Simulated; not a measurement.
Structure data:

```cif
data_structure
_symmetry_space_group_name_H-M 'P 1'
_symmetry_Int_Tables_number 1
_cell_length_a 1.7504
_cell_length_b 1.7504
_cell_length_c 3.4389
_cell_angle_alpha 90.000
_cell_angle_beta 90.000
_cell_angle_gamma 120.000
_cell_volume 9.12
loop_
_atom_site_label
_atom_site_type_symbol
_atom_site_fract_x
_atom_site_fract_y
_atom_site_fract_z
_atom_site_occupancy
B1 B 0.00000 0.00000 0.00000 1
```

**Interpret the file: composition, symmetry and coordination.**

The element is boron. The atoms follow space group P6/mmm (No. 191); the Bravais lattice is primitive hexagonal. Prototype: simple hexagonal. The cell holds one atom. B is linked to six B at 1.75 Å. The contacts within bonding distance build B layers parallel to (001).

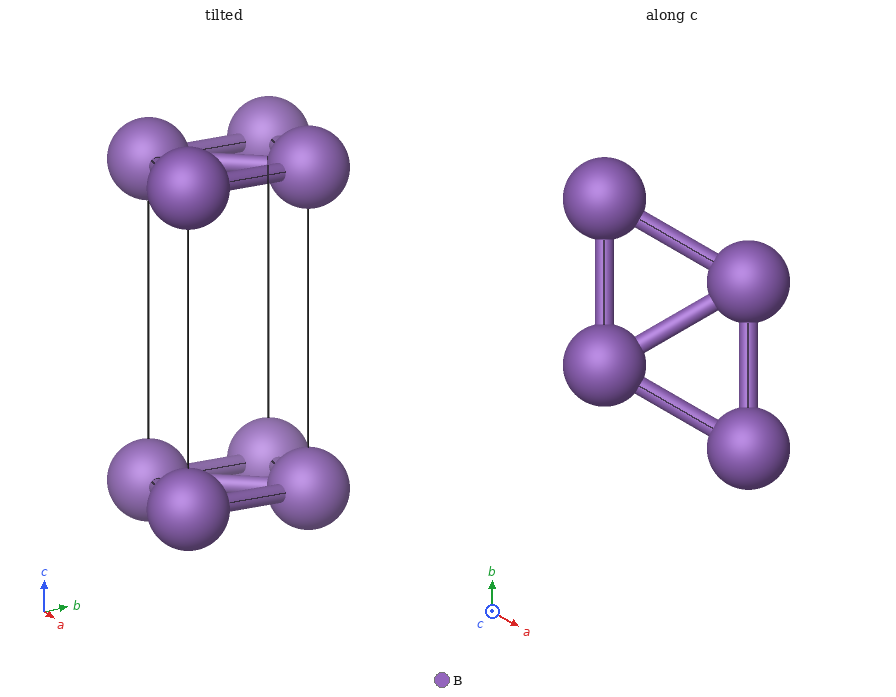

Drawn in the ball-and-stick manner and seen slightly off an axis and along the c axis. The parallelepiped is the conventional unit cell. Colours: boron purple.

Provenance: a structure listed in the Materials Project. The cell was then strained or its atoms displaced on purpose. It was the input of a calculation with the program.

At this level of theory the cell isn't at rest (stretched, at -17 GPa), so its distances can differ from those at equilibrium, the more so the softer the solid.

Cost: the LDA single point behind this took 7.2 s of wall time on one thread (processor not recorded). The program was a development build.
